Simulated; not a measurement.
Read the following structure.

```
Be Al N
1.0
    -4.69531   -2.71084    5.01802
     4.69531   -2.71084    5.01802
     0.00000    5.42167    5.01802
Be Al N
1 17 18
Direct
  0.61301 0.61301 0.27967
  0.61073 0.28055 0.60694
  0.28055 0.94027 0.27739
  0.94027 0.28055 0.27739
  0.28055 0.61073 0.60694
  0.61073 0.94027 0.94721
  0.27741 0.27741 0.94408
  0.94283 0.94283 0.60950
  0.94027 0.61073 0.94721
  0.88512 0.55644 0.55178
  0.88766 0.22180 0.88847
  0.55644 0.88512 0.55178
  0.22180 0.22180 0.55433
  0.55703 0.55703 0.89426
  0.88512 0.88512 0.22310
  0.55703 0.22759 0.22370
  0.22180 0.88766 0.88847
  0.22759 0.55703 0.22370
  0.73515 0.73515 0.40181
  0.73720 0.40509 0.73911
  0.40509 0.07245 0.40386
  0.07245 0.40509 0.40386
  0.40509 0.73720 0.73911
  0.73720 0.07245 0.07176
  0.40369 0.40369 0.07035
  0.07064 0.07064 0.73731
  0.07245 0.73720 0.07176
  0.68104 0.35784 0.34771
  0.68118 0.01587 0.68254
  0.35784 0.68104 0.34771
  0.01587 0.01587 0.34784
  0.34829 0.34829 0.68238
  0.68104 0.68104 0.02451
  0.34829 0.01572 0.01496
  0.01587 0.68118 0.68254
  0.01572 0.34829 0.01496
```

**Summarise the structure in words.**

It has the composition BeAl17N18. Space group: R3m (No. 160). Lattice: rhombohedral (trigonal R). The cell has 36 atoms, namely 1 Be, 17 Al, 18 N. The polyhedra are AlN4 tetrahedra and BeN4 tetrahedra; they share corners. Each Be atom has four N in a tetrahedral arrangement at 1.84 to 1.85 Å around it. Each Al atom is coordinated by four N in a tetrahedral arrangement at 1.88 to 1.94 Å. Within bonding distance, the neighbour counts come to N 4. The bonds build a three-dimensional framework.

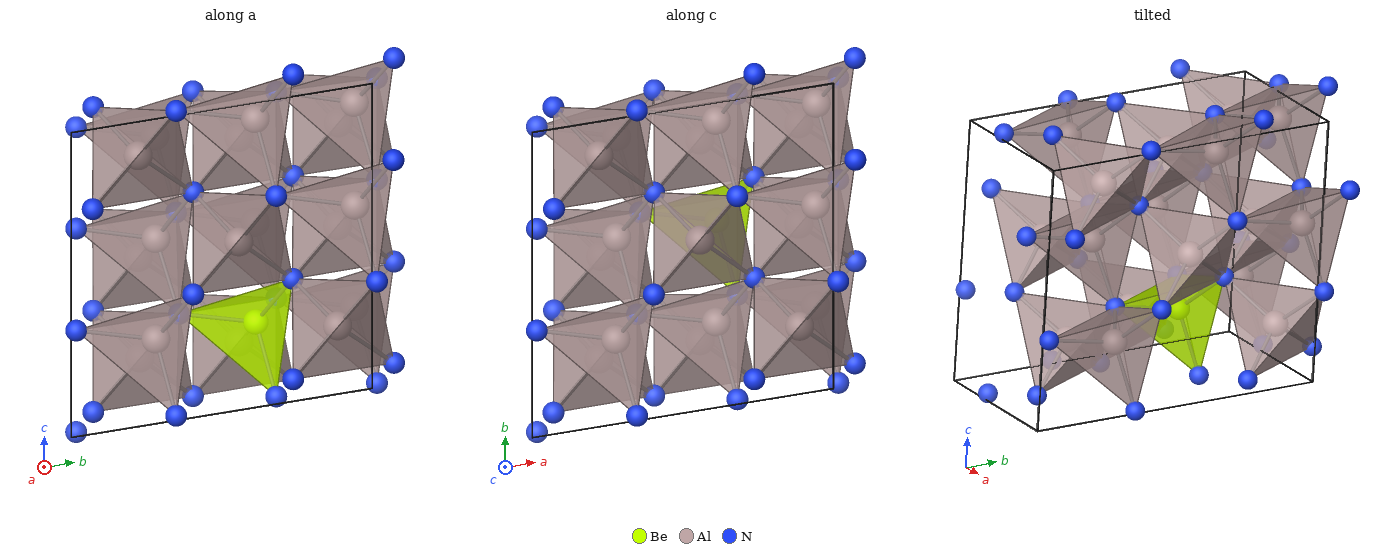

We look at a polyhedral model of the crystal along the a axis, along the c axis and slightly off an axis. The wireframe shows the simulation cell. Some neighbours outside the box are added.

Provenance: a structure listed in the Materials Project, repeated into a supercell with a point defect put in. The atoms were relaxed in a fixed cell with DFT PBE, scalar-relativistic, plane waves, PAW.

Run time: the PBE relaxation behind this (36 atoms in its input) took 9.5 s of wall time on 8 threads of Arm Neoverse V2, with a peak memory of 0.73 GiB. Command: `dft run input.yaml --threads 8 --pin off --max-ram 16384MiB --backend cpu --events-out ev --progress --plain --runs-dir out`. The host was shared, and the program was a development build.
